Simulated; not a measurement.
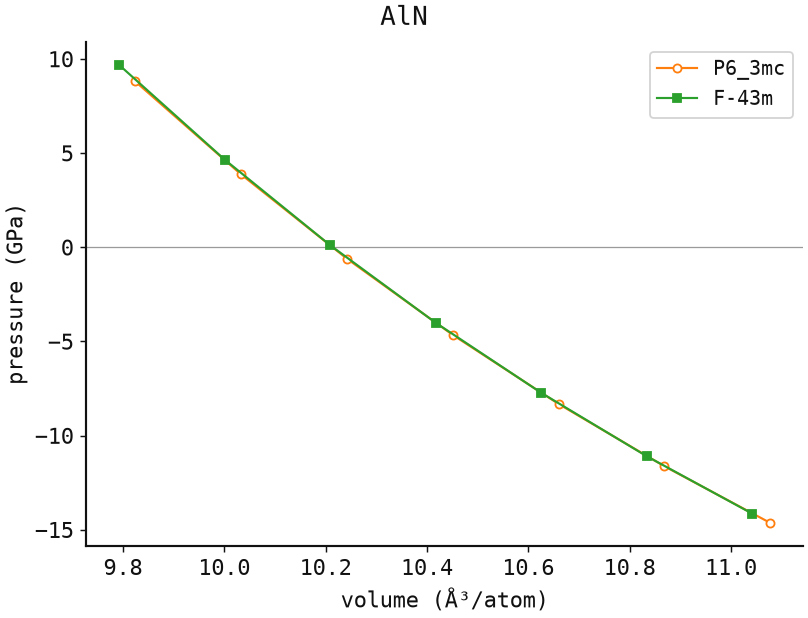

The figure shows the pressure against volume, with one curve for each structure, for AlN.

Method: plane-wave DFT, no spin polarisation; energies at scaled volumes of the given cell, shape and fractions fixed, counted from the fit's minimum, third-order Birch-Murnaghan fit. Level: LDA.

```tsv
setting	value
occupations	Fermi–Dirac
smearing width	0.05 eV
```

Settings that differ: P6_3mc: density cutoff 1680 eV, wave cutoff 420 eV, k mesh 10×10×6, potentials built-in PAW; F-43m: density cutoff 6750 eV, wave cutoff 1350 eV, k mesh 10×10×10, potentials JTH-PAW-LDA.

### For P6_3mc: read off the course of the pressure.

It falls from 8.82 GPa at volume 9.82 Å³/atom to −14.64 GPa at 11.08 Å³/atom, and changes sign near 10.21 Å³/atom.

### For F-43m: what does the pressure do across the range?

It falls from 9.69 GPa at volume 9.79 Å³/atom to −14.15 GPa at 11.04 Å³/atom, and changes sign near 10.21 Å³/atom.

Caveats: the atomic fractions, and in a volume scan the shape, are frozen while scaling, which makes layered, chain and framework solids too stiff.

Timing: of two timed runs behind this (LDA equation of state; inputs of 2 to 4 atoms), the shorter took 12 s of wall time and the longer 21 s, on 2 threads of Arm Neoverse V1. The hosts were shared, and the program was a development build.
